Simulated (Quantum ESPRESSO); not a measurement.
# Single-point calculation, with input and output: HfB

System: HfB (P1, 4 atoms in the cell).
Method: Kohn-Sham DFT of a periodic cell, PBE with D3M, JTH 2.0 PBE, no spin polarisation (Quantum ESPRESSO 7.5).

The structure derives from an entry of the Crystallography Open Database.

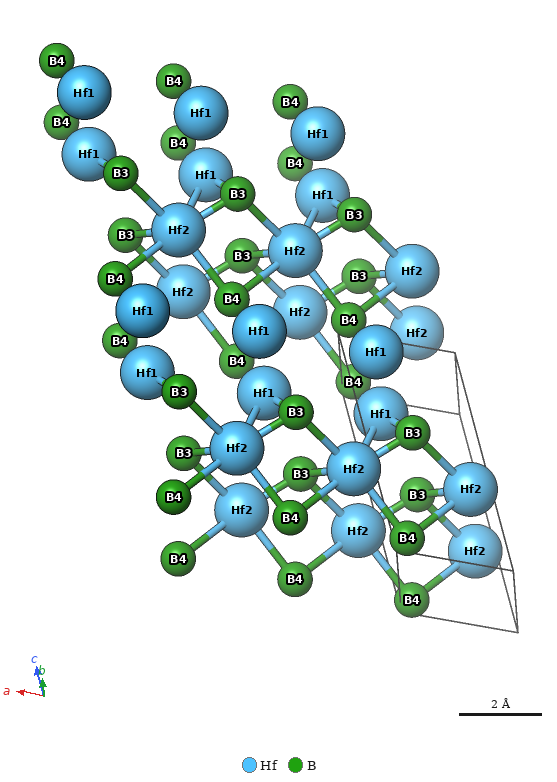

*The input geometry (ball-and-stick view of the cell of the calculation, set on other vectors, repeated 3 × 2 × 2, seen at an oblique angle; atoms are numbered from 1 in the order of the input). An atom can appear more than once, as a periodic image.*

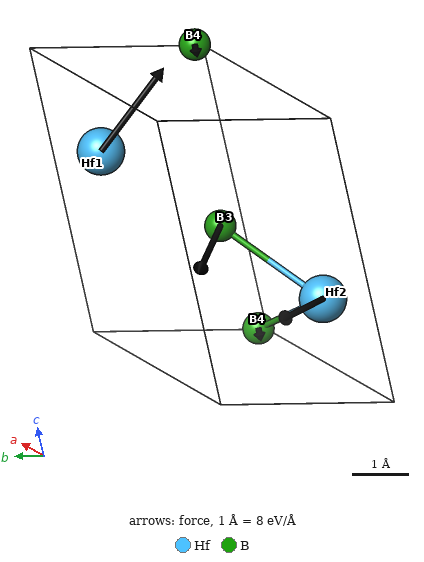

*Forces on the atoms as black arrows (ball-and-stick view of the cell of the calculation, set on other vectors, seen at an oblique angle; atoms are numbered from 1 in the order of the input).*

The largest act on Hf1 (15.18 eV/Å); B3 (15.03 eV/Å); Hf2 (14.76 eV/Å). The geometry is not a stationary point of this energy.

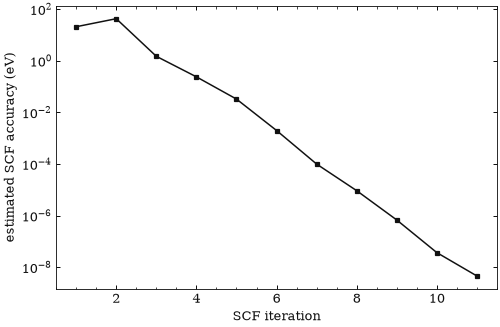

*Convergence of the self-consistent field: estimated SCF accuracy against the iteration.*

The field takes 11 iterations in all.

These pictures come from the run below.

## Input
```
&CONTROL
  calculation = 'scf'
  prefix = 'pwscf'
  outdir = './tmp'
  pseudo_dir = './pseudo'
  tprnfor = .true.
  tstress = .true.
  disk_io = 'nowf'
/
&SYSTEM
  ibrav = 0
  nat = 4
  ntyp = 2
  ecutwfc = 36
  ecutrho = 216
  nbnd = 22
  occupations = 'smearing'
  smearing = 'fd'
  degauss = 0.00367493
  vdw_corr = 'grimme-d3'
  dftd3_version = 5
/
&ELECTRONS
  conv_thr = 8d-10
  electron_maxstep = 120
  mixing_beta = 0.5
/
ATOMIC_SPECIES
Hf   178.4900 Hf.GGA_PBE-JTH.UPF
B     10.8100 B.GGA_PBE-JTH.UPF
CELL_PARAMETERS angstrom
   0.0000000000   -2.3100000000   -2.3100000000
  -2.3100000000    0.0000000000   -2.3100000000
   2.3100000000    2.3100000000   -4.6200000000
ATOMIC_POSITIONS crystal
Hf     0.8538093400    0.6632649900    0.6869591400
Hf     0.1461906600    0.3367350100    0.3130408600
B      0.3814757100    0.5393507700    0.4673445000
B      0.1185242900    0.9606492300    0.0326555000
K_POINTS automatic
10 10 5 0 0 0
```

Launch command:
```bash
OMP_NUM_THREADS=1 pw.x -in pw.in > pw.out
```

## Output
```
This program is part of the open-source Quantum ESPRESSO suite
     for quantum simulation of materials; please cite
         "P. Giannozzi et al., J. Phys.:Condens. Matter 21 395502 (2009);
         "P. Giannozzi et al., J. Phys.:Condens. Matter 29 465901 (2017);
         "P. Giannozzi et al., J. Chem. Phys. 152 154105 (2020);
          URL
     in publications or presentations arising from this work. More details at

     file Hf.GGA_PBE-JTH.UPF: wavefunction(s)  5S 5P 6P 5D 0D renormalized
     file B.GGA_PBE-JTH.UPF: wavefunction(s)  2S 0S 2P 0P renormalized

     G-vector sticks info
     --------------------
     sticks:   dense  smooth     PW     G-vecs:    dense   smooth      PW
     Sum         571     379    121                17801     9759    1853

     Using Slab Decomposition

     bravais-lattice index     =            0
     lattice parameter (alat)  =       6.1734  a.u.
     unit-cell volume          =     332.7304 (a.u.)^3
     number of atoms/cell      =            4
     number of atomic types    =            2
     number of electrons       =        30.00
     number of Kohn-Sham states=           22
     kinetic-energy cutoff     =      36.0000  Ry
     charge density cutoff     =     216.0000  Ry
     scf convergence threshold =      8.0E-10
     mixing beta               =       0.5000
     number of iterations used =            8  plain     mixing
     Exchange-correlation= SLA PW PBX PBC
                           (   1   4   3   4   0   0   0)

     celldm(1)=   6.173420  celldm(2)=   0.000000  celldm(3)=   0.000000
     celldm(4)=   0.000000  celldm(5)=   0.000000  celldm(6)=   0.000000

     crystal axes: (cart. coord. in units of alat)
               a(1) = (   0.000000  -0.707107  -0.707107 )
               a(2) = (  -0.707107   0.000000  -0.707107 )
               a(3) = (   0.707107   0.707107  -1.414214 )

     reciprocal axes: (cart. coord. in units 2 pi/alat)
               b(1) = (  0.353553 -1.060660 -0.353553 )
               b(2) = ( -1.060660  0.353553 -0.353553 )
               b(3) = (  0.353553  0.353553 -0.353553 )

     PseudoPot. # 1 for Hf read from file:
     Hf.GGA_PBE-JTH.UPF
     Pseudo is Projector augmented-wave + core cor, Zval = 12.0
     Generated using ATOMPAW code
     Shape of augmentation charge: SINC**2
     Using radial grid of 1119 points,  6 beta functions with:
                l(1) =   0
                l(2) =   0
                l(3) =   1
                l(4) =   1
                l(5) =   2
                l(6) =   2
     Q(r) pseudized with 0 coefficients

     PseudoPot. # 2 for B  read from file:
     B.GGA_PBE-JTH.UPF
     Pseudo is Projector augmented-wave + core cor, Zval =  3.0
     Generated using ATOMPAW code
     Shape of augmentation charge: SINC**2
     Using radial grid of  906 points,  4 beta functions with:
                l(1) =   0
                l(2) =   0
                l(3) =   1
                l(4) =   1
     Q(r) pseudized with 0 coefficients

     atomic species   valence    mass     pseudopotential
     Hf               12.00   178.49000     Hf( 1.00)
     B                 3.00    10.81000     B ( 1.00)

     No symmetry found

   Cartesian axes

     site n.     atom                  positions (alat units)
         1        Hf     tau(   1) = (   0.0167543  -0.1179809  -2.0442405  )
         2        Hf     tau(   2) = (  -0.0167543   0.1179809  -0.7841866  )
         3        B      tau(   3) = (  -0.0509161   0.0607184  -1.3120476  )
         4        B      tau(   4) = (  -0.6561907  -0.0607184  -0.8092728  )

     --------------------------------------------
     DFT-D3 Dispersion Correction (3-body terms):
     --------------------------------------------
       Reference C6 values for interpolation:

         atom   Coordination number   C6
         B          0.000           214.36
         B          0.971           150.74
         B          1.944           106.23
         B          2.913            62.89
         B          4.586            56.06
         Hf         0.000          2882.48
         Hf         1.925          1560.77
         Hf         3.884           841.95

       Values used:

         atom   Coordination number  R0_AB[au]  C6      C8
         Hf        14.803            4.011    841.95 170130.07
         Hf        15.230            4.011    841.95 170130.07
         B          5.932            3.039     56.06   2233.91
         B          4.831            3.039     56.06   2233.91

         Molecular C6 ( Ry / a.u.^6 ) =      5312.15

     number of k points=   441  Fermi-Dirac smearing, width (Ry)=  0.0037

     Number of k-points >= 100: set verbosity='high' to print them.

     Dense  grid:    17801 G-vectors     FFT dimensions: (  30,  30,  54)

     Smooth grid:     9759 G-vectors     FFT dimensions: (  24,  24,  45)

     Check: negative core charge=   -0.000005

     Initial potential from superposition of free atoms

     starting charge      29.9956, renormalised to      30.0000
     Starting wfcs are   52 randomized atomic wfcs

     Self-consistent Calculation

     iteration #  1     ecut=    36.00 Ry     beta= 0.50
     Davidson diagonalization with overlap
     ethr =  1.00E-02,  avg # of iterations =  2.0

     total energy              =   -1414.68757013 Ry
     estimated scf accuracy    <       1.54809809 Ry

     iteration #  2     ecut=    36.00 Ry     beta= 0.50
     Davidson diagonalization with overlap
     ethr =  5.16E-03,  avg # of iterations =  2.4

     total energy              =   -1414.83764983 Ry
     estimated scf accuracy    <       3.14759187 Ry

     iteration #  3     ecut=    36.00 Ry     beta= 0.50
     Davidson diagonalization with overlap
     ethr =  5.16E-03,  avg # of iterations =  2.0

     total energy              =   -1415.31908256 Ry
     estimated scf accuracy    <       0.10805391 Ry

     iteration #  4     ecut=    36.00 Ry     beta= 0.50
     Davidson diagonalization with overlap
     ethr =  3.60E-04,  avg # of iterations =  2.0

     total energy              =   -1415.33902165 Ry
     estimated scf accuracy    <       0.01762634 Ry

     iteration #  5     ecut=    36.00 Ry     beta= 0.50
     Davidson diagonalization with overlap
     ethr =  5.88E-05,  avg # of iterations =  2.3

     total energy              =   -1415.34220073 Ry
     estimated scf accuracy    <       0.00242553 Ry

     iteration #  6     ecut=    36.00 Ry     beta= 0.50
     Davidson diagonalization with overlap
     ethr =  8.09E-06,  avg # of iterations =  3.8

     total energy              =   -1415.34243465 Ry
     estimated scf accuracy    <       0.00014710 Ry

     iteration #  7     ecut=    36.00 Ry     beta= 0.50
     Davidson diagonalization with overlap
     ethr =  4.90E-07,  avg # of iterations =  3.3

     total energy              =   -1415.34246104 Ry
     estimated scf accuracy    <       0.00000738 Ry

     iteration #  8     ecut=    36.00 Ry     beta= 0.50
     Davidson diagonalization with overlap
     ethr =  2.46E-08,  avg # of iterations =  3.6

     total energy              =   -1415.34246450 Ry
     estimated scf accuracy    <       0.00000068 Ry

     iteration #  9     ecut=    36.00 Ry     beta= 0.50
     Davidson diagonalization with overlap
     ethr =  2.26E-09,  avg # of iterations =  2.2

     total energy              =   -1415.34246471 Ry
     estimated scf accuracy    <       0.00000005 Ry

     iteration # 10     ecut=    36.00 Ry     beta= 0.50
     Davidson diagonalization with overlap
     ethr =  1.52E-10,  avg # of iterations =  2.7

     total energy              =   -1415.34246474 Ry
     estimated scf accuracy    <          2.7E-09 Ry

     iteration # 11     ecut=    36.00 Ry     beta= 0.50
     Davidson diagonalization with overlap
     ethr =  8.83E-12,  avg # of iterations =  3.6

     End of self-consistent calculation

     Number of k-points >= 100: set verbosity='high' to print the bands.

     the Fermi energy is    16.0166 ev

!    total energy              =   -1415.34246473 Ry
     total all-electron energy =     -1415.342465 Ry
     estimated scf accuracy    <          3.4E-10 Ry
     smearing contrib. (-TS)   =      -0.00133603 Ry
     internal energy E=F+TS    =   -1415.34112870 Ry

     The total energy is F=E-TS. E is the sum of the following terms:
     one-electron contribution =     -36.81051122 Ry
     hartree contribution      =      33.79683582 Ry
     xc contribution           =     -58.79444681 Ry
     ewald contribution        =    -166.97688188 Ry
     DFT-D3 Dispersion         =      -0.58361803 Ry
     one-center paw contrib.   =   -1185.97250659 Ry

     convergence has been achieved in  11 iterations

     Forces acting on atoms (cartesian axes, Ry/au):

     atom    1 type  1   force =     0.07752304    0.55560183   -0.18443473
     atom    2 type  1   force =     0.02488735   -0.10145599    0.56441388
     atom    3 type  2   force =    -0.03683575   -0.41666245   -0.40857610
     atom    4 type  2   force =    -0.06557464   -0.03748339    0.02859695

     Total force =     1.013221     Total SCF correction =     0.000022

     Computing stress (Cartesian axis) and pressure

          total   stress  (Ry/bohr**3)                   (kbar)     P=      344.70
  -0.00043329   0.00092532   0.00038428          -63.74      136.12       56.53
   0.00092532   0.00382778  -0.00089829          136.12      563.09     -132.14
   0.00038428  -0.00089829   0.00363516           56.53     -132.14      534.75

=------------------------------------------------------------------------------=
   JOB DONE.
=------------------------------------------------------------------------------=
```

## Key numbers

```tsv
quantity	value
outcome	converged
space group (tolerance 0.01 Å)	P1 (1)
electrons treated	30
free energy	−19256.7152 eV
Fermi energy	16.017 eV
gap on the k-point mesh	none (metallic)
pressure	34.47 GPa
largest force (length of the vector)	15.183 eV/Å
hardware	1 thread of Intel Xeon (Sapphire Rapids), 16 GiB of memory available, shared host
wall time	2.7 min
peak memory	0.28 GiB
```

## Remarks

Spin–orbit coupling is left out, which matters for Hf.
